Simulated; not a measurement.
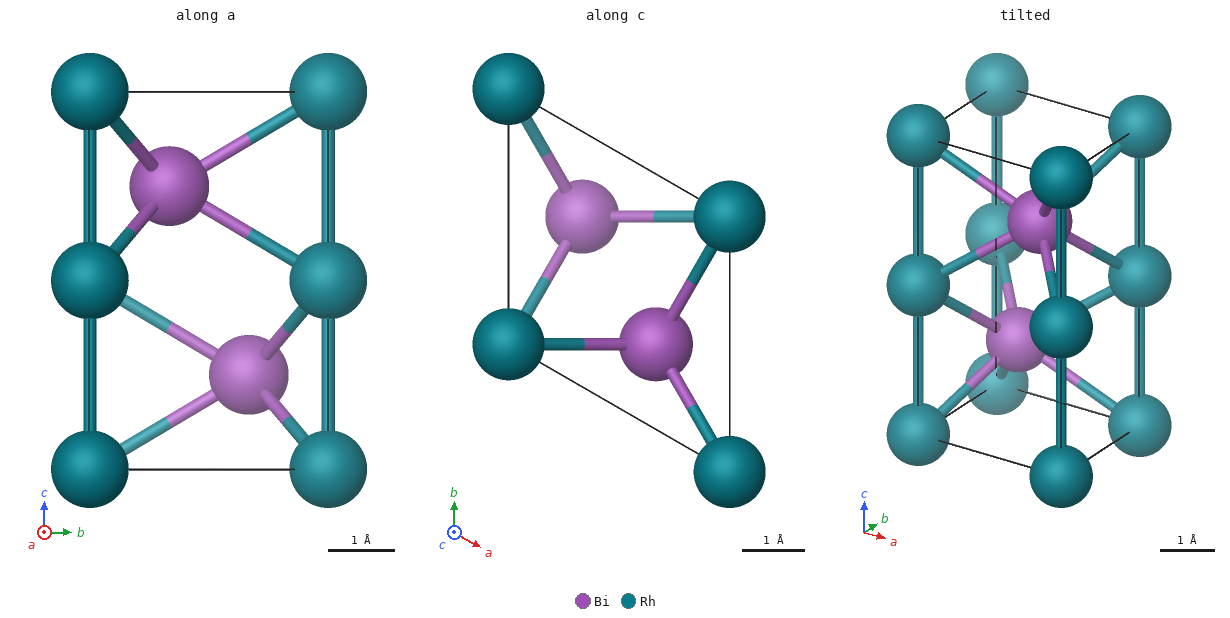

Shown here is a ball-and-stick view of the crystal, taken along the a axis, along the c axis and slightly off an axis. The parallelepiped is the conventional unit cell.

What composition does the cell have?

Answer. BiRh. The cell holds 2 Bi, 2 Rh, counting shared atoms by their share.

Which Bravais lattice does it have?

Answer. Primitive hexagonal.

Which of the 230 space groups is it?

Answer. P6_3/mmc (No. 194), with Bi on 2c and Rh on 2a.

What structure family is shown?

Answer. Nickel arsenide (NiAs) type.

The structure comes from a structure as deposited in the Crystallography Open Database. Earlier steps of the study may have refined or changed the cell and positions. The program was used for an electronic-structure calculation on it.

At this level of theory the cell isn't at rest (stretched, at -8 GPa), so its distances can differ from those at equilibrium, the more so the softer the solid.

Timing: the LDA single point behind this (4 atoms in its input) needed 92 s (wall time) on one thread (processor not recorded). The program was a development build.
